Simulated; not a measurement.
# Run report: Al$_{23}$N$_{25}$ (charge +1), single-point calculation (part 1 of 3)

- system: Al$_{23}$N$_{25}$ (defect cell, 48 atoms in the cell, total charge +1)
- method: DFT, PBE, plane waves, PAW, spin-polarised

The structure derives from a Materials Project entry.

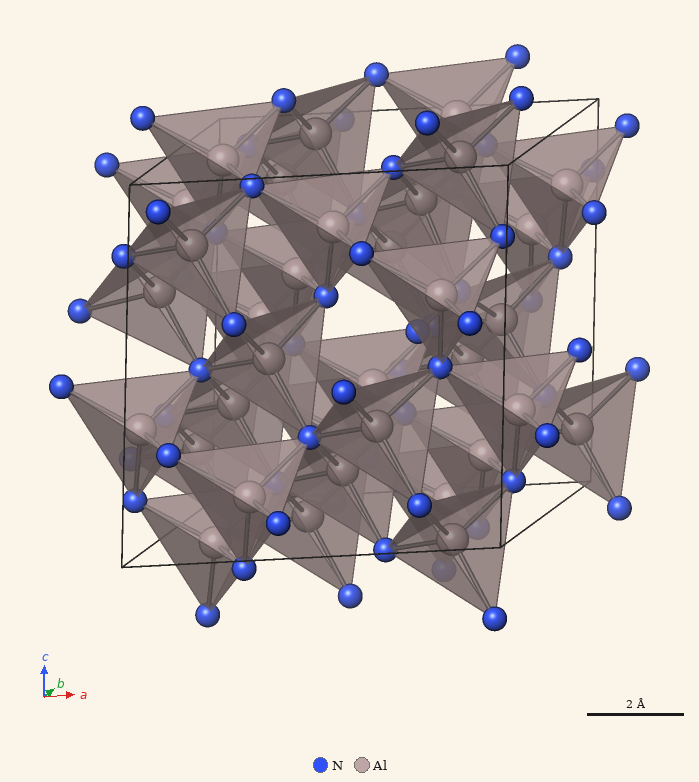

*The structure as given in the input (polyhedral view of the cell of the calculation, seen slightly off an axis; polyhedra are completed across the faces of the cell). An atom can appear more than once, as a periodic image.*

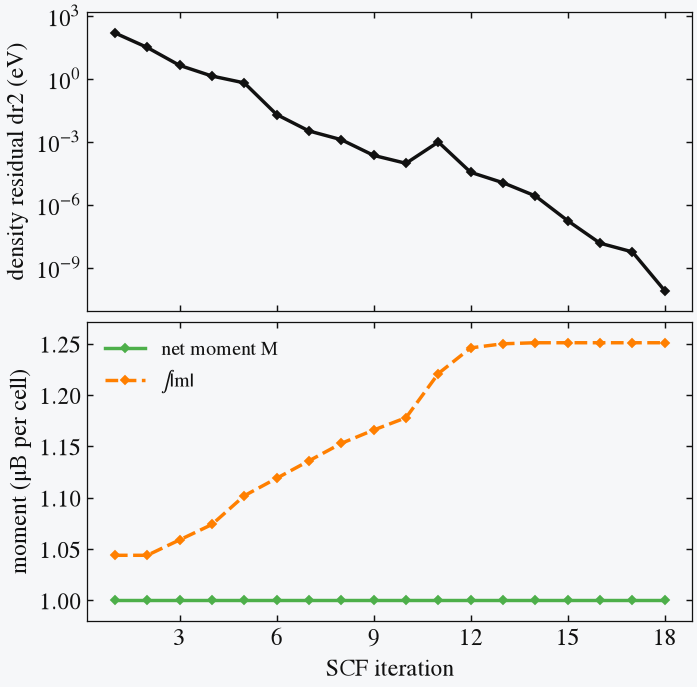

*Convergence of the self-consistent field: density residual dr2 and magnetic moment against the SCF iteration.*

The residual comes down, with one marked jump up, by a factor of about 10, at step 11. The net moment stays at 1.0 μB per cell.

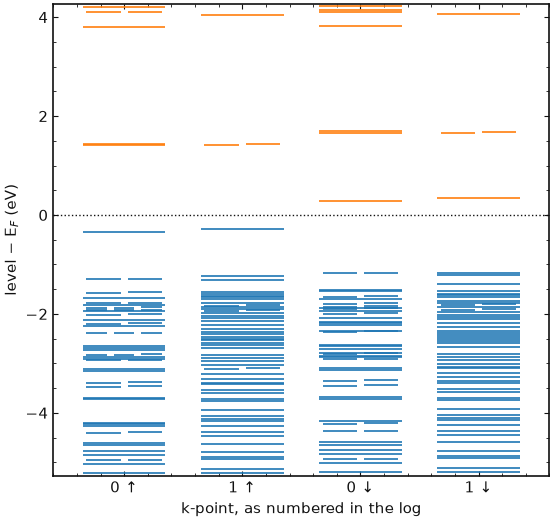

*Kohn–Sham levels near the Fermi level (dotted) at the few k-points that the log prints; levels within 0.02 eV of each other stand side by side.*

Among these points the highest filled and lowest empty levels are 0.55 eV apart, which is the gap on the mesh.

The input that produced these results follows, with the program's output.

The input
```yaml
crystal:
  lattice:
    - [3.1302084199, -5.4216800216, 5.0180433219]
    - [3.1302084199, 5.4216800216, 5.0180433219]
    - [-6.2604168399, 0.0, 5.0180433219]
  atoms:
    - { symbol: "N", position: [0.6866980132, 0.3533646798, 0.5200313465], spin: 0.2 }
    - { symbol: Al, position: [0.999466345, 0.6661330117, 0.8327996783] }
    - { symbol: Al, position: [0.3311089541, 0.5027687158, 0.6642957929] }
    - { symbol: Al, position: [0.8361020492, 0.4976291262, 0.1644422875] }
    - { symbol: Al, position: [0.1675080815, 0.3326300681, 0.9989387306] }
    - { symbol: Al, position: [0.4977315524, 0.6695945227, 0.3348722264] }
    - { symbol: Al, position: [0.8309624595, 0.9977756208, 0.6694353825] }
    - { symbol: Al, position: [0.1656053973, 0.8341747481, 0.4992967348] }
    - { symbol: Al, position: [0.5015388931, 0.1643982191, 0.8362611893] }
    - { symbol: Al, position: [0.6659634014, 0.8322720639, 1.0008414148] }
    - { symbol: Al, position: [1.002927856, 0.1682055598, 0.3310648858] }
    - { symbol: Al, position: [0.3336228287, 1.0002894954, 0.1669561621] }
    - { symbol: Al, position: [0.6544751766, 0.498211425, 0.8422541523] }
    - { symbol: Al, position: [1.0005500732, 0.8345735757, 0.1654968579] }
    - { symbol: Al, position: [0.3321635245, 0.6672167399, 1.0012402423] }
    - { symbol: Al, position: [0.8315447584, 0.6755874856, 0.4878085099] }
    - { symbol: Al, position: [0.1682692493, 0.5009496111, 0.3317974492] }
    - { symbol: Al, position: [0.4984641159, 0.834935916, 0.6676162778] }
    - { symbol: Al, position: [0.8342829445, 0.1651307826, 1.0016025827] }
    - { symbol: Al, position: [0.167906909, 0.9988301912, 0.8338834065] }
    - { symbol: Al, position: [0.5005775074, 0.3326702249, 0.1714564649] }
    - { symbol: Al, position: [0.6660035582, 1.0047897983, 0.3339108407] }
    - { symbol: Al, position: [1.008920819, 0.3211418432, 0.6648780917] }
    - { symbol: Al, position: [0.3381231316, 0.1672441741, 0.4993368915] }
    - { symbol: "N", position: [0.772775767, 0.4394424336, 0.6061091003], spin: 0.2 }
    - { symbol: "N", position: [0.1258503019, 0.7925169685, 0.9591836352] }
    - { symbol: "N", position: [0.4578186819, 0.6277132479, 0.7928049794] }
    - { symbol: "N", position: [0.9610465813, 0.6261383127, 0.2911520153] }
    - { symbol: "N", position: [0.2948036565, 0.4600430177, 0.1258538724] }
    - { symbol: "N", position: [0.6253076724, 0.7960998684, 0.4613175056] }
    - { symbol: "N", position: [0.9594716461, 0.1244853486, 0.7943799146] }
    - { symbol: "N", position: [0.292520539, 0.9614703231, 0.6267096844] }
    - { symbol: "N", position: [0.6279841723, 0.291974339, 0.9627665351] }
    - { symbol: "N", position: [0.7933763511, 0.9591872057, 0.1281369898] }
    - { symbol: "N", position: [0.1294332017, 0.2946508389, 0.4586410057] }
    - { symbol: "N", position: [0.4607336113, 0.1274002779, 0.2940669446] }
    - { symbol: "N", position: [0.4558461525, 0.2950563833, 0.6351617075], spin: 0.2 }
    - { symbol: "N", position: [0.7920490098, 0.6234696292, 0.9551494296] }
    - { symbol: "N", position: [0.1218160962, 0.4587156765, 0.7901362959] }
    - { symbol: "N", position: [0.6283897166, 0.4684950409, 0.2891794858], spin: 0.2 }
    - { symbol: "N", position: [0.9620650809, 0.2931054293, 0.1258216547] }
    - { symbol: "N", position: [0.2924883213, 0.6287317476, 0.4597720959] }
    - { symbol: "N", position: [0.6264387626, 0.959154988, 0.7953984142] }
    - { symbol: "N", position: [0.9568029626, 0.7884827629, 0.6253823431] }
    - { symbol: "N", position: [0.2937623652, 0.1265441666, 0.9603292104] }
    - { symbol: "N", position: [0.4598774999, 0.7936625437, 0.1270956985] }
    - { symbol: "N", position: [0.8018283742, 0.1225128191, 0.4617230499], spin: 0.2 }
    - { symbol: "N", position: [0.1269958771, 0.9604290318, 0.2932108332] }
  host:
    lattice:
      - [3.1302084199, 0.0, 0.0]
      - [-1.56510421, 2.7108400108, 0.0]
      - [0.0, 0.0, 5.0180433219]
    atoms:
      - { symbol: Al, position: [0.6666666667, 0.3333333333, 0.4992342259] }
      - { symbol: Al, position: [0.3333333333, 0.6666666667, 0.9992342259] }
      - { symbol: "N", position: [0.6666666667, 0.3333333333, 0.8807657741] }
      - { symbol: "N", position: [0.3333333333, 0.6666666667, 0.3807657741] }
total_charge: 1
basis:
  ecutwfc: 420
  xc_grid: 2
kpoints:
  mp_grid: { grid: [2, 2, 2], shift: [0.5, 0.5, 0.5] }
hamiltonian:
  xc: pbe
scf:
  occupations: { method: gaussian, width: 0.01 }
  lower_state_search: "off"
output:
  forces: true
  eigenvalues: true
magnetization:
  spin_polarized: true
```

Command:
```bash
dft run input.yaml --threads 4 --pin off --max-ram 10240MiB --backend cpu --events-out ev --progress --plain --runs-dir out
```

Output
```
Engine: dft, aarch64-unknown-linux-gnu
Pseudopotentials: kind: paw
Pseudopotential: N, paw, valence charge 5, recommended cutoff 420 eV (normal), N.paw
Pseudopotential: Al, paw, valence charge 3, recommended cutoff 420 eV (normal), Al.paw
Functional definition: PBE
  parameter kappa = 0.804
  parameter beta = 0.06672455060314922
  exchange = pbe_x(kappa = kappa, mu = beta*pi^2/3)
  correlation = pbe_c(beta = beta)
Crystal: 48 atoms, lattice volume = 510.967 Å³
Basis set: ecut = 420 eV, 9983 PW (Γ), exchange–correlation on 108×108×108 points (8 copies of the dense FFT grid, shifted against one another)
Bands: 145, of which v1, the nominal top of the filled ones, is band 97 counted from 1 (96 counted from 0)
Symmetry: 3 space group operations
Space group: R3 (ITA 146), of the structure as read, at distance tolerance 8.0e-5 Å
Magnetic group: BNS 146.10 (UNI 1240), of the structure as read, at distance tolerance 8.0e-5 Å
k-points: 2 of 8 (time reversal used)
Non-local potential: N, projectors of the file, l = 0: 2, l = 1: 2, l = 2: 1
Non-local potential: Al, projectors of the file, l = 0: 2, l = 1: 2, l = 2: 1
PAW form: soft (Blöchl's): semilocal exchange-correlation on the pseudo side does not see the compensation charge
PAW one-centre angular grid: N, 110 points (default); XC on 64 Gauss nodes
PAW one-centre angular grid: Al, 110 points (default); XC on 64 Gauss nodes
Initial density: superposition of atomic densities (chi_scale 0.1, normalization cell, long waves kept (reshape's long-wave potential 0.34 eV rms))
Starting moments: Σ|m| = 1 μB on 5 of 48 sites
Initial wavefunctions: pseudopotential atomic-orbital guess
Functional: x = pbe(κ = 0.804, μ = 0.2195149727645171), c = pbe(β = 0.06672455060314922)
```

A run of the calculation behind this (48 atoms in its input) took 30 s (wall time) on 4 threads of Arm Neoverse V1, with a peak memory of 1.6 GiB. The machine was shared, so the time is rough. The program was a development build.
